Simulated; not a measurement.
**Run report: NaGa$_{4}$, geometry relaxation (part 1 of 2)**

System: NaGa$_{4}$ (5 atoms in the cell).
Method: DFT, PBE, plane waves, PAW, spin-polarised.

The structure derives from an entry of the Crystallography Open Database. Figures and captions count atoms from 1; the log counts them from 0 in places.

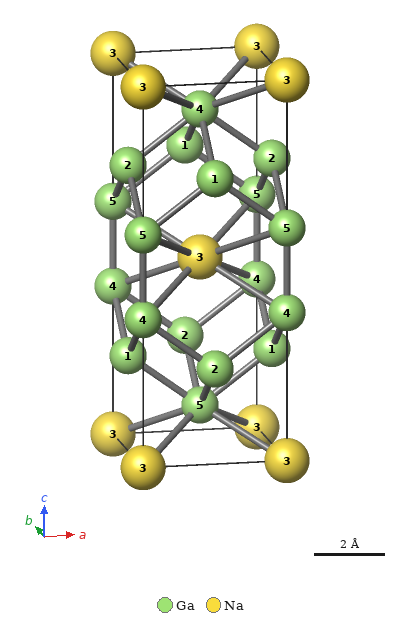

Fig. 1: The input geometry (ball-and-stick view of the cell 2 times as large as that of the calculation, set on its symmetry axes, seen slightly off an axis; atoms are numbered from 1 in the order of the input).

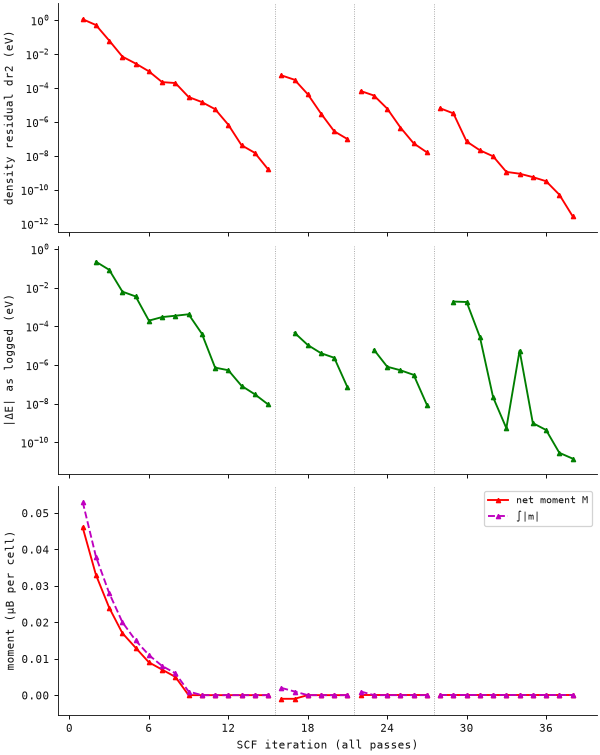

Fig. 2: Convergence of the self-consistent field: density residual dr2, size of the energy change and magnetic moment against the SCF iteration. The dotted lines part the SCF passes of the relaxation: geometry steps, rejected trials and re-solves on a re-selected basis. The passes take 15, 6, 6 and 11 iterations. The net moment stays at 0.0 μB per cell, and ∫|m| falls to zero.

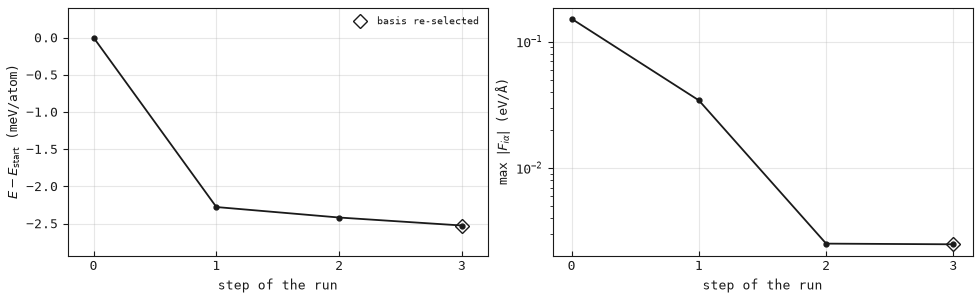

Fig. 3: Progress of the relaxation, step by step (the first geometry is step 0 here and step 1 in the log).

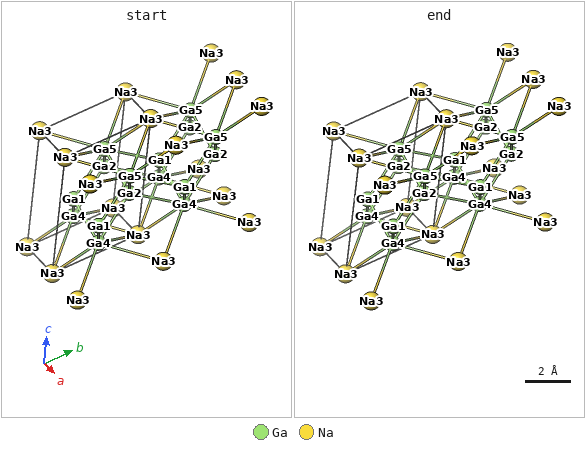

Fig. 4: Before (left) and after (right) the relaxation, at one scale (ball-and-stick view of the cell of the calculation, repeated 2 × 2 × 1, seen slightly off an axis). No atom moves by more than 0.005 Å relative to the cell. Cell: a = b 4.239 → 4.300 Å (+1.4 %), c stays at 6.394 Å, α 70.6° → 70.4°, β 70.6° → 70.4°. Volume +2.5 %. Distances before and after: Na3–Ga4 3.250 → 3.287 Å, Ga1–Ga4 2.636 → 2.659 Å, Ga4–Ga5 2.512 → 2.497 Å. The space group stays I4/mmm (No. 139). Over 2 geometry steps the energy falls by 2.4 meV per atom. The largest force component goes from 0.15 to 0.0025 eV/Å. The pressure goes from 1.02 to 0.02 GPa. A last SCF at the same geometry on a re-selected plane-wave basis shifts the energy by −0.1 meV per atom. (Atoms are counted from 1 in the order of the input.)

The input that produced these results follows, with the program's output.

### Input file
```yaml
crystal:
  lattice:
    - [0.0, 4.238684, 0.0]
    - [4.238684, 0.0, 0.0]
    - [2.119342, 2.119342, -5.64757]
  atoms:
    - { symbol: Ga, position: [0.75, 0.25, 0.5], spin: 0.2 }
    - { symbol: Ga, position: [0.25, 0.75, 0.5], spin: 0.2 }
    - { symbol: Na, position: [0.0, 0.0, 0.0], spin: 0.2 }
    - { symbol: Ga, position: [0.3888, 0.3888, 0.2224], spin: 0.2 }
    - { symbol: Ga, position: [0.6112, 0.6112, 0.7776], spin: 0.2 }
  symmetry: { tolerance: 0.0003 }
kpoints:
  mp_grid: { grid: [6, 6, 6], shift: [0, 0, 0] }
magnetization:
  spin_polarized: true
scf:
  occupations: { method: fermi_dirac }
hamiltonian:
  pseudopotentials: { kind: paw }
  xc: pbe
basis:
  ecutwfc: 420
output:
  forces: true
  stress: true
  eigenvalues: true
relax:
  max_steps: 40
  cell: {}
```

Run as:
```bash
dft run input.yaml --threads 1 --pin off --max-ram 2560MiB --backend cpu --events-out ev --progress --plain --runs-dir out
```

### What the program printed
```
Engine: dft, x86_64-unknown-linux-gnu
Pseudopotentials: kind: paw
Pseudopotential: Ga, paw, valence charge 13, recommended cutoff 420 eV (normal), Ga.paw
Pseudopotential: Na, paw, valence charge 9, recommended cutoff 420 eV (normal), Na.paw
Functional definition: PBE
  parameter kappa = 0.804
  parameter beta = 0.06672455060314922
  exchange = pbe_x(kappa = kappa, mu = beta*pi^2/3)
  correlation = pbe_c(beta = beta)
Crystal: 5 atoms, lattice volume = 101.467 Å³
Basis set: ecut = 420 eV, 1987 PW (Γ), exchange–correlation on 60×60×90 points (8 copies of the dense FFT grid, shifted against one another)
Bands: 38, of which v1, the nominal top of the filled ones, is band 31 counted from 1 (30 counted from 0)
Symmetry: 16 space group operations
Space group: I4/mmm (ITA 139), of the structure as read, at distance tolerance 1.4e-3 Å
Magnetic group: BNS 139.531 (UNI 1191), of the structure as read, at distance tolerance 1.4e-3 Å
k-points: 30 of 216
Non-local potential: Ga, projectors of the file, l = 0: 2, l = 1: 2, l = 2: 3, l = 3: 1
Non-local potential: Na, projectors of the file, l = 0: 3, l = 1: 2, l = 2: 1
PAW form: soft (Blöchl's): semilocal exchange-correlation on the pseudo side does not see the compensation charge
PAW one-centre angular grid: Ga, 590 points (default); XC on 64 Gauss nodes
PAW one-centre angular grid: Na, 110 points (default); XC on 64 Gauss nodes
Initial density: superposition of atomic densities (chi_scale 0.1, normalization cell, long waves kept (reshape's long-wave potential 0.01 eV rms))
Starting moments: Σ|m| = 1 μB on 5 of 5 sites
Initial wavefunctions: pseudopotential atomic-orbital guess
Functional: x = pbe(κ = 0.804, μ = 0.2195149727645171), c = pbe(β = 0.06672455060314922)
iter 1 solved again at ethr=1.90e-3 eV; its pass at ethr=3.10e-3 eV (dr2=1.16e0 eV) is discarded
SCF iter   1: F=—  HF=-16619.526079 eV  |F-HF|=—  |Δ(HF+E_count)|=         —  Δρ=3.21e-2 (↑3.21e-2 ↓2.06e-2)  dr2=1.16e0  dr2_m=3.89e-1  M=0.046 μB ∫|m|=0.053 μB  β_m=0.30  ethr=1.90e-3  ⟨swp⟩=1.0  Hψ=12323  notcnv=0
preconditioner: auto → Kerker (q_TF=auto, 2.506 Å⁻¹)  [metal: Δε(μ)=0.060 eV  Ē_g=16.448 eV  σ=0.100 eV  W_gap=0.15  n_scr=32 (ndim 8)  ℏωp=28.3 eV  f_vac=0.000  D(μ)=1.24/eV (n_scr^D=2)]
spin=Collinear: Kerker preconditioning applied to the charge; magnetization (m = ρ↑ − ρ↓) channel mixes plain (no charge-response kernel on spin).
SCF iter   2: F=—  HF=-16619.300831 eV  |F-HF|=—  |Δ(HF+E_count)|=   2.25e-1  Δρ=2.06e-2 (↑2.06e-2 ↓1.63e-2)  dr2=5.25e-1  dr2_m=1.95e-1  M=0.033 μB ∫|m|=0.038 μB  β_m=0.30  ethr=1.90e-3  ⟨swp⟩=3.0  Hψ=3895  notcnv=0
SCF iter   3: F=—  HF=-16619.215223 eV  |F-HF|=—  |Δ(HF+E_count)|=   8.56e-2  Δρ=1.26e-2 (↑1.00e-2 ↓1.26e-2)  dr2=6.42e-2  dr2_m=9.74e-2  M=0.024 μB ∫|m|=0.028 μB  β_m=0.30  ethr=8.61e-4  ⟨swp⟩=2.2  Hψ=4372  notcnv=0
SCF iter   4: F=—  HF=-16619.221572 eV  |F-HF|=—  |Δ(HF+E_count)|=   6.35e-3  Δρ=8.10e-3 (↑6.73e-3 ↓8.10e-3)  dr2=7.21e-3  dr2_m=4.87e-2  M=0.017 μB ∫|m|=0.020 μB  β_m=0.30  ethr=1.05e-4  ⟨swp⟩=2.0  Hψ=4288  notcnv=0
SCF iter   5: F=—  HF=-16619.225161 eV  |F-HF|=—  |Δ(HF+E_count)|=   3.59e-3  Δρ=5.59e-3 (↑4.77e-3 ↓5.59e-3)  dr2=2.82e-3  dr2_m=2.43e-2  M=0.013 μB ∫|m|=0.015 μB  β_m=0.30  ethr=1.18e-5  ⟨swp⟩=2.0  Hψ=2606  notcnv=0
SCF iter   6: F=—  HF=-16619.225362 eV  |F-HF|=—  |Δ(HF+E_count)|=   2.01e-4  Δρ=3.90e-3 (↑3.38e-3 ↓3.90e-3)  dr2=9.79e-4  dr2_m=1.22e-2  M=0.009 μB ∫|m|=0.011 μB  β_m=0.30  ethr=4.62e-6  ⟨swp⟩=2.5  Hψ=3986  notcnv=0
SCF iter   7: F=—  HF=-16619.225669 eV  |F-HF|=—  |Δ(HF+E_count)|=   3.07e-4  Δρ=2.76e-3 (↑2.76e-3 ↓2.38e-3)  dr2=2.26e-4  dr2_m=6.09e-3  M=0.007 μB ∫|m|=0.008 μB  β_m=0.30  ethr=1.60e-6  ⟨swp⟩=2.0  Hψ=4106  notcnv=0
Mixer restart at iter 7: flushing history
spin-set hold released at iteration 7 (site moments contracting): the magnetisation degrees of freedom join the quasi-Newton model from the next iteration; the mixer history was flushed
SCF iter   8: F=—  HF=-16619.226029 eV  |F-HF|=—  |Δ(HF+E_count)|=   3.60e-4  Δρ=2.02e-3 (↑2.02e-3 ↓1.62e-3)  dr2=2.00e-4  dr2_m=3.05e-3  M=0.005 μB ∫|m|=0.006 μB  β_m=0.65  ethr=3.71e-7  ⟨swp⟩=2.0  Hψ=3599  notcnv=0
SCF iter   9: F=—  HF=-16619.226457 eV  |F-HF|=—  |Δ(HF+E_count)|=   4.28e-4  Δρ=9.52e-5 (↑7.02e-5 ↓9.52e-5)  dr2=3.00e-5  dr2_m=7.85e-7  M=0.000 μB ∫|m|=0.001 μB  β_m=0.56  ethr=3.28e-7  ⟨swp⟩=2.4  Hψ=4118  notcnv=0
SCF iter  10: F=—  HF=-16619.226414 eV  |F-HF|=—  |Δ(HF+E_count)|=   4.24e-5  Δρ=5.75e-5 (↑3.73e-5 ↓5.75e-5)  dr2=1.51e-5  dr2_m=2.64e-7  M=0.000 μB ∫|m|=0.000 μB  β_m=0.78  ethr=4.91e-8  ⟨swp⟩=2.0  Hψ=3862  notcnv=0
SCF iter  11: F=—  HF=-16619.226414 eV  |F-HF|=—  |Δ(HF+E_count)|=   7.44e-7  Δρ=2.46e-5 (↑2.33e-5 ↓2.46e-5)  dr2=5.75e-6  dr2_m=1.34e-8  M=0.000 μB ∫|m|=0.000 μB  β_m=0.89  ethr=2.48e-8  ⟨swp⟩=1.5  Hψ=3038  notcnv=0
SCF iter  12: F=—  HF=-16619.226413 eV  |F-HF|=—  |Δ(HF+E_count)|=   5.44e-7  Δρ=8.64e-6 (↑8.39e-6 ↓8.64e-6)  dr2=6.92e-7  dr2_m=1.88e-9  M=-0.000 μB ∫|m|=0.000 μB  β_m=0.94  ethr=9.42e-9  ⟨swp⟩=2.0  Hψ=2620  notcnv=0
SCF iter  13: F=—  HF=-16619.226413 eV  |F-HF|=—  |Δ(HF+E_count)|=   8.45e-8  Δρ=3.65e-6 (↑3.61e-6 ↓3.65e-6)  dr2=4.29e-8  dr2_m=1.79e-10  M=-0.000 μB ∫|m|=0.000 μB  β_m=0.87  ethr=1.64e-10  ⟨swp⟩=2.4  Hψ=8296  notcnv=0
SCF iter  14: F=—  HF=-16619.226413 eV  |F-HF|=—  |Δ(HF+E_count)|=   3.10e-8  Δρ=2.42e-6 (↑2.42e-6 ↓2.41e-6)  dr2=1.53e-8  dr2_m=9.58e-11  M=-0.000 μB ∫|m|=0.000 μB  β_m=0.82  ethr=7.03e-11  ⟨swp⟩=4.0  Hψ=7391  notcnv=0
SCF iter  15: F=-16619.226413 eV  HF=-16619.226413 eV  |F-HF|=2.08e-9  |Δ(HF+E_count)|=   9.31e-9  Δρ=6.41e-7 (↑6.39e-7 ↓6.41e-7)  dr2=1.65e-9  dr2_m=1.17e-11  M=-0.000 μB ∫|m|=0.000 μB  ethr=2.51e-11  ⟨swp⟩=3.1  Hψ=5959  notcnv=0
WARN: the starting moments were not kept: the SCF closed with an absolute magnetisation of 4.4e-6 μB, where they sum to 1 μB in size (5 sites). That is at most 0.1 of that sum. Measured as dr2_m measures the in/out step, that magnetisation stands 1.0e-12 eV from none, at or under the dr2_threshold of 1.0e-7 eV: it is no larger than a step whose dr2_m would equal this threshold. The system may hold no moment; this SCF shows only that its start led to no more than that. To try another start: raise the starting moments (crystal.atoms[].spin, magnetization.per_species, magnetization.initial_magnetization, or on a non-collinear deck that types none of these the spinor_matrix: blocks that start its atoms; where the total moment is fixed, keep their sum and leave initial_magnetization as it is; typed ones take the place of any that the run laid by itself, positive ones on a crystal's lanthanoids without a Hubbard term where scf.initial_density.shell_occupations: [] is typed) or, if the notice of its spin-set hold's release reads "site moments contracting" or "site moments show no strong build", lengthen the hold (scf.mixing.spin_hold: { on: { confirm: 4 } }). Each may lead to a state that holds a moment. A second SCF, from the converged charge density, with the starting moments and any scf.initial_density.shell_occupations laid on it anew, would have followed, and was not run: the deck does not ask for one (magnetization.retry_lost_moments is false, the default). To let it run, set magnetization.retry_lost_moments: true and run the deck again, where that key's refused combinations let it; where memory then withholds it, that run's warning says so.
SCF 1 converged in 15 iterations: F = -16619.226413 eV  dr2 = 1.65e-9
  greatest PAW one-centre occupation: 0.999 electrons in one spin orbital (limit 2), on the Na atom at site 2 (counted from 0), in its partial waves of l = 0
relax step   1: F+E_penalty+E_count = -16619.22641303 eV  Δ(F+E_penalty+E_count) = +0.000e0 eV  max|allowed force component| = 1.517e-1 eV/Å  Δτ_max = 0.0000 Å  P = +1.015 GPa  Ω = 101.467 Å³  (15 SCF iters, dr2 threshold 1.00e-7 eV, accepted)
Crystal: 5 atoms, lattice volume = 103.348 Å³
Basis set: ecut = 420 eV, 2019 PW (Γ), exchange–correlation on 60×60×90 points (8 copies of the dense FFT grid, shifted against one another)
Initial density: handed on by an earlier stage of this run
Starting moments: Σ|m| = 1 μB on 5 of 5 sites; this step starts from the density that it was given
Initial wavefunctions: those handed on with the density
iter 1 solved again at ethr=9.71e-7 eV; its pass at ethr=3.10e-3 eV (dr2=5.92e-4 eV) is discarded
SCF iter   1: F=—  HF=-16619.237866 eV  |F-HF|=—  |Δ(HF+E_count)|=         —  Δρ=5.51e-4 (↑5.51e-4 ↓4.13e-4)  dr2=5.70e-4  dr2_m=8.59e-5  M=-0.001 μB ∫|m|=0.002 μB  β_m=0.30  ethr=9.71e-7  ⟨swp⟩=2.0  Hψ=12510  notcnv=0
preconditioner: auto → Kerker (q_TF=auto, 2.499 Å⁻¹)  [metal: Δε(μ)=0.046 eV  Ē_g=17.204 eV  σ=0.100 eV  W_gap=0.11  n_scr=32 (ndim 8)  ℏωp=28.1 eV  f_vac=0.002  D(μ)=1.26/eV (n_scr^D=2)]
spin=Collinear: Kerker preconditioning applied to the charge; magnetization (m = ρ↑ − ρ↓) channel mixes plain (no charge-response kernel on spin).
SCF iter   2: F=—  HF=-16619.237819 eV  |F-HF|=—  |Δ(HF+E_count)|=   4.74e-5  Δρ=3.92e-4 (↑3.92e-4 ↓3.17e-4)  dr2=3.12e-4  dr2_m=4.23e-5  M=-0.001 μB ∫|m|=0.001 μB  β_m=0.60  ethr=9.35e-7  ⟨swp⟩=1.0  Hψ=2280  notcnv=0
SCF iter   3: F=—  HF=-16619.237808 eV  |F-HF|=—  |Δ(HF+E_count)|=   1.10e-5  Δρ=1.13e-4 (↑1.13e-4 ↓9.66e-5)  dr2=4.38e-5  dr2_m=5.87e-7  M=-0.000 μB ∫|m|=0.000 μB  β_m=0.58  ethr=5.12e-7  ⟨swp⟩=2.1  Hψ=3901  notcnv=0
SCF iter   4: F=—  HF=-16619.237804 eV  |F-HF|=—  |Δ(HF+E_count)|=   4.15e-6  Δρ=4.21e-5 (↑4.21e-5 ↓3.39e-5)  dr2=3.17e-6  dr2_m=4.72e-7  M=0.000 μB ∫|m|=0.000 μB  β_m=0.79  ethr=7.17e-8  ⟨swp⟩=2.0  Hψ=3846  notcnv=0
iter 5 did not close the SCF: its close was put off for a magnetic moment that had not settled (scf_convergence_deferred on its scf_iter line)
SCF iter   5: F=-16619.237806 eV  HF=-16619.237806 eV  |F-HF|=2.73e-9  |Δ(HF+E_count)|=   2.40e-6  Δρ=7.12e-6 (↑6.92e-6 ↓7.12e-6)  dr2=2.85e-7  dr2_m=3.22e-9  M=0.000 μB ∫|m|=0.000 μB  β_m=0.83  ethr=8.20e-10  ⟨swp⟩=2.8  Hψ=8656  notcnv=0
SCF iter   6: F=-16619.237806 eV  HF=-16619.237806 eV  |F-HF|=3.90e-8  |Δ(HF+E_count)|=   7.08e-8  Δρ=4.16e-6 (↑4.06e-6 ↓4.16e-6)  dr2=9.87e-8  dr2_m=2.28e-10  M=0.000 μB ∫|m|=0.000 μB  ethr=4.67e-10  ⟨swp⟩=2.0  Hψ=8288  notcnv=0
the search or the solves at the SCF's close seem to have found levels that the self-consistency loop had missed (the run counts 2). By its estimate they hold under 1e-12 electrons; where the run keeps them, the occupations were computed again with them
the starting moments were not kept: the SCF closed with an absolute magnetisation of 3.0e-6 μB, where they sum to 1 μB in size (5 sites). That is at most 0.1 of that sum. Measured as dr2_m measures the in/out step, that magnetisation stands 5.6e-13 eV from none, at or under the dr2_threshold of 5.0e-7 eV: it is no larger than a step whose dr2_m would equal this threshold.
SCF 2 converged in 6 iterations: F = -16619.237806 eV  dr2 = 9.87e-8
relax step   2: F+E_penalty+E_count = -16619.23780625 eV  Δ(F+E_penalty+E_count) = -1.139e-2 eV  max|allowed force component| = 3.428e-2 eV/Å  Δτ_max = 0.0018 Å  P = +0.268 GPa  Ω = 103.348 Å³  energy of the carried Pulay correction = -4.187e-4 eV  (6 SCF iters, dr2 threshold 5.00e-7 eV, accepted)
```

Timing: the run behind this (5 atoms in its input) needed 67 s on one thread of Intel Xeon Platinum 8259CL (Skylake/Cascade Lake). The host was shared, so the time is rough. The program was a development build.
